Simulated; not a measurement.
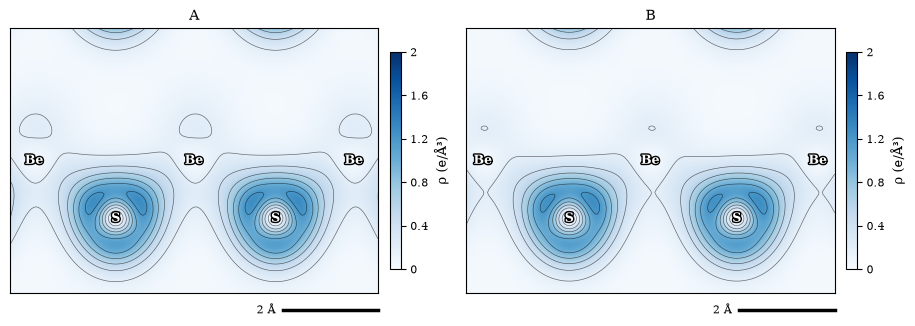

BeS. The valence charge density (pseudo) of two cells that differ in size and shape, on the (101̄) plane of each (indices in the axes of the calculation cell), at one length scale and on one colour scale: B has 14.8 Å³ an atom and A 13.5.

Theory: DFT PBEsol, scalar-relativistic, plane waves, PAW.

Question: What changes from the larger cell to the smaller?

Answer: From the larger cell to the smaller, the shortest Be–S contact goes from 2.08 to 2.04 Å, and the density at its midpoint from 0.69 to 0.74 e/Å³; the pressure goes from −3.8 to 5 GPa; the Kohn–Sham gap goes from 2.6 eV to 2.4 eV.

Timing: of two timed runs behind this (PBEsol single point; inputs of 2 atoms), the shorter took 3.5 s of wall time and the longer 3.7 s, on one thread of Arm Neoverse V2. The hosts were shared, and the program was a development build.
